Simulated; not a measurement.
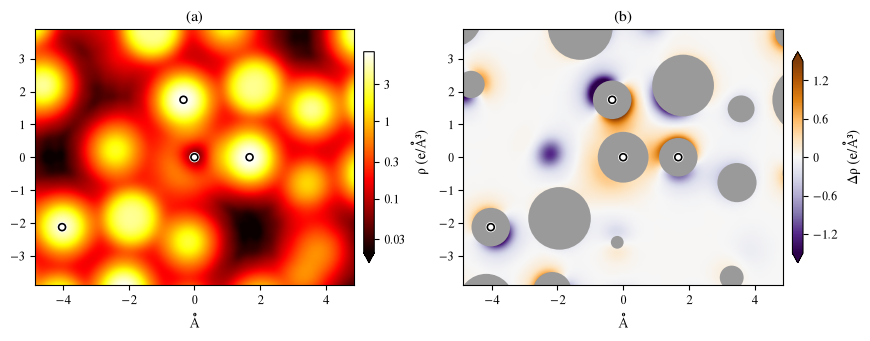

A point defect in ZrO2, in a 48-site supercell (relaxed): (a) valence pseudo-density and (b) its difference from the perfect crystal, on a plane through the defect site (centre) and two of its neighbours; periodic copies of the defect may show near the edges. Circles mark nuclei; grey discs cover the cores in (b).

Host space group Pnma; k mesh 2×2×1, Gaussian smearing of 0.05 eV; spin-polarised. The host cell comes from a database of computed structures, not from a measurement. Periodic copies of the defect are only 6.9 Å apart, so its states may overlap. The defect started at one place with small seeded moments; other sites and spin states weren't tried.

These are results of DFT PBE, scalar-relativistic, plane waves, PAW, not measurements.

Which defect is it: interstitial Si, interstitial Li or interstitial H?

Interstitial Si: the cell holds an extra atom off the host sites. Counted by group (filled d shells left out), the cell holds 4 valence electrons more than the perfect one, and no moment.

Run times: 4.3 min (neutral defect) and 18 s (perfect supercell), on 4 threads of Arm Neoverse N1, with other jobs on the host.
